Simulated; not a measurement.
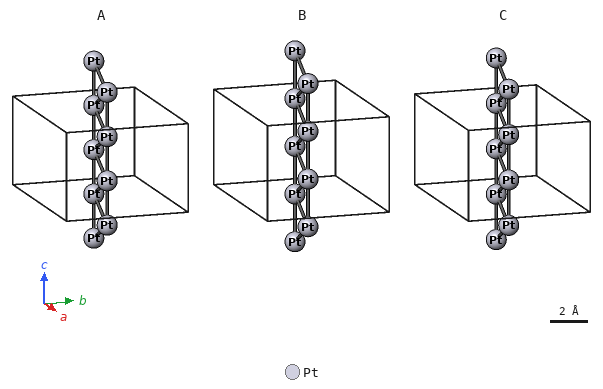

3 geometries from one relaxation of a wire of composition Pt, in shuffled order. Style: ball-and-stick. Shown: the 2 repeat of the cell, with the vacuum cut short, slightly off an axis.

Case: strip chain of atoms.

Method: DFT PBE, scalar-relativistic, plane waves, PAW. Settings: plane-wave cutoff 420 eV; k-point mesh 1 × 1 × 24; occupations gaussian; smearing width 0.05 eV; collinear spin; cell relaxed at fixed a, b, alpha, beta, gamma; force threshold 0.01 eV/Å; at most 45 steps.

Question: Put them in the order of the run, from the start to the converged end.

Answer: B, C, A. They are steps 0, 1, 6, at +0.244 eV per cell of the calculation, +96.4 meV per cell of the calculation relative to the last. The energy falls by 0.244 eV per cell of the calculation in 5 accepted moves (6 points after the start). The largest force component goes from 0.7 to 0.0015 eV/Å. At 1 point the geometry stayed and the basis and grid were re-selected for the new cell (energy shift of 2.3 meV per cell of the calculation at most each time). The largest moves relative to the structure's centre, 0.025 Å, are those of Pt atoms. Along the periodic axis the drawn cell goes c 5.356 → 4.968 Å (−7.3 %). Some distances before and after: Pt–Pt 2.678 → 2.484 Å. Bond angles that change, for instance: Pt–Pt–Pt 61.0° → 56.2°, Pt–Pt–Pt 59.5° → 61.9°, Pt–Pt–Pt 120.5° → 118.1°. Cost: 2.8 min on 2 threads of Intel(R) Xeon(R) Processor @ 2.50GHz (Skylake/Cascade Lake), with other jobs on the host, peak memory 0.6 GiB.

Limits of the set-up: the k-point mesh may be coarse for a cell with partly filled bands.
